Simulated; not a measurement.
Input of the run:

```
crystal:
  lattice:
    - [1.92496288, 1.11137857, 5.81988776]
    - [-1.92496288, 1.11137857, 5.81988776]
    - [0.0, -2.22275713, 5.81988776]
  atoms:
    - { symbol: Cd, position: [0.0, 0.0, 0.0] }
    - { symbol: Cl, position: [0.25, 0.25, 0.25] }
    - { symbol: Cl, position: [0.75, 0.75, 0.75] }
  symmetry: { tolerance: 0.0003 }
kpoints:
  mp_grid: { grid: [8, 8, 8], shift: [0, 0, 0] }
  band_path:
    path:
      - [0.0, 0.0, 0.0]
      - [0.5, 0.5, 0.5]
      - [0.80902231, 0.19097769, 0.5]
      - [0.5, -0.19097769, 0.19097769]
      - [0.5, 0.0, 0.0]
      - [0.0, 0.0, 0.0]
      - [0.34548885, -0.34548885, 0.0]
      - [0.65451115, 0.0, 0.34548885]
      - [0.5, 0.0, 0.5]
      - [0.0, 0.0, 0.0]
    npoints: 6
magnetization:
  spin_polarized: false
scf:
  occupations: { method: fermi_dirac, width: 0.0147 }
  lower_state_search: "off"
  max_iter: 200
hamiltonian:
  pseudopotentials: { kind: paw }
  xc: pbe
basis:
  ecutwfc: 420
  fft_grid_basis: typed
output:
  forces: true
  stress: true
  eigenvalues: true
  bader: true
  populations: true
  elf: true
  write_potential: true
  volumetric_format: npy
  dos:
    e_range: [-12, 8]
    de: 0.05
    projected: { site_lists: { Cd: [Cd], Cl: [Cl] } }
checkpoint:
  read: saved_state
```

Run as:
```bash
dft run input.yaml --threads 1 --pin off --max-ram 2560MiB --backend cpu --events-out ev --progress --plain --runs-dir out
```

What will the band structure look like? The path is Γ–T–H2–H0–L–Γ–S0–S2–F–Γ.

The bands leave a gap. The gap along this path is 3.42 eV and indirect, from the valence-band top at F to the conduction-band bottom at Γ; the smallest direct gap is 3.62 eV, at Γ. The top valence level at F is a single band, not degenerate (spin aside). The next level lies only 0.09 eV lower. The top valence band spans 0.5 eV and the lowest conduction band 1.8 eV. The direct gaps are 4.38 eV at F, 5.48 eV at H0 and 4.64 eV at T.

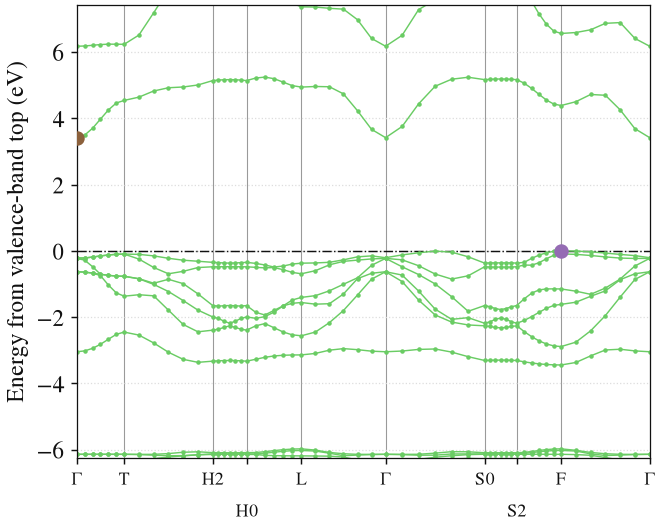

Band structure. Energies are counted from the top of the valence band. The path runs straight from each named point to the next. The path has few k points, so lines between them are rough.

Time and hardware: the calculation behind this (3 atoms in its input) took 29 s on one thread (processor not recorded). The program was a development build.
